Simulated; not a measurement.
Read the following structure.

```xyz
8
Lattice="4.6893 0.0000 0.0000 0.0000 3.4268 0.0000 -0.8605 0.0000 5.0594" Properties=species:S:1:pos:R:3 pbc="T T T"
Cu    1.1723    0.8457    0.0000
Cu    0.7420    2.5811    2.5297
O     2.0724    3.1427    1.2836
O     1.6421    0.2841    3.8133
Cu    3.5170    2.5591    0.0000
Cu    3.0867    0.8677    2.5297
O     4.4171    1.4293    1.2836
O     3.9868    1.9975    3.8133
```

Q: Characterise the structure given above.

A: The compound is CuO. Symmetry: Cc (No. 9), base-centred monoclinic lattice. In the cell are 4 Cu, 4 O, which makes 4 formula units. Cu is linked to four O in a distorted square planar arrangement at 1.91 to 2.02 Å. About every O there are four Cu at 1.91 to 2.02 Å. Not all metal-metal contacts are counted. The bonds build a three-dimensional framework.

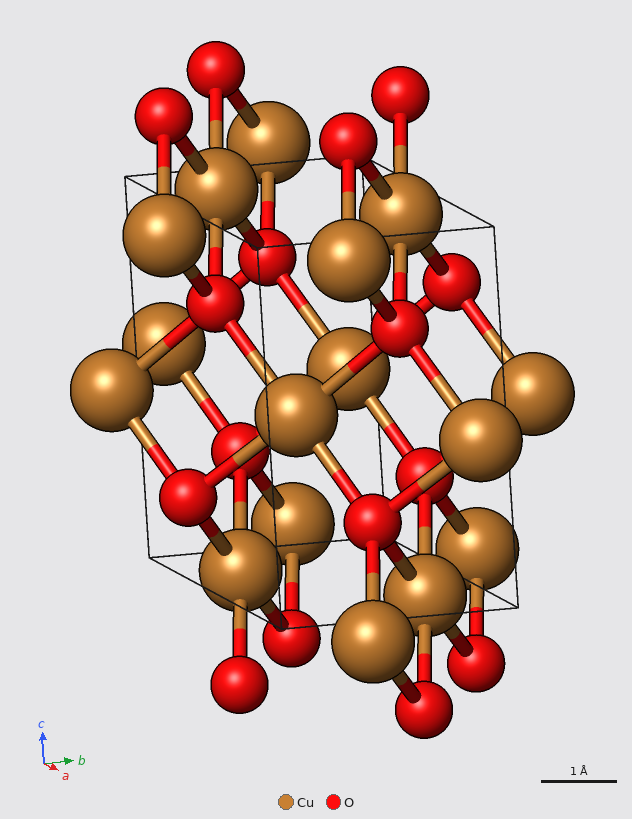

Shown here is a ball-and-stick view of the crystal, taken slightly off an axis. The wireframe shows the conventional unit cell. Periodic images bonded to atoms of the box are shown as well. Colours: copper orange, oxygen red.

The initial geometry was a structure as deposited in the Crystallography Open Database. Earlier steps of the study, as a rule a relaxation of our own, may have changed the cell and positions, so they can lie some per cent off the listed ones. It was set up as input for a calculation with the program.
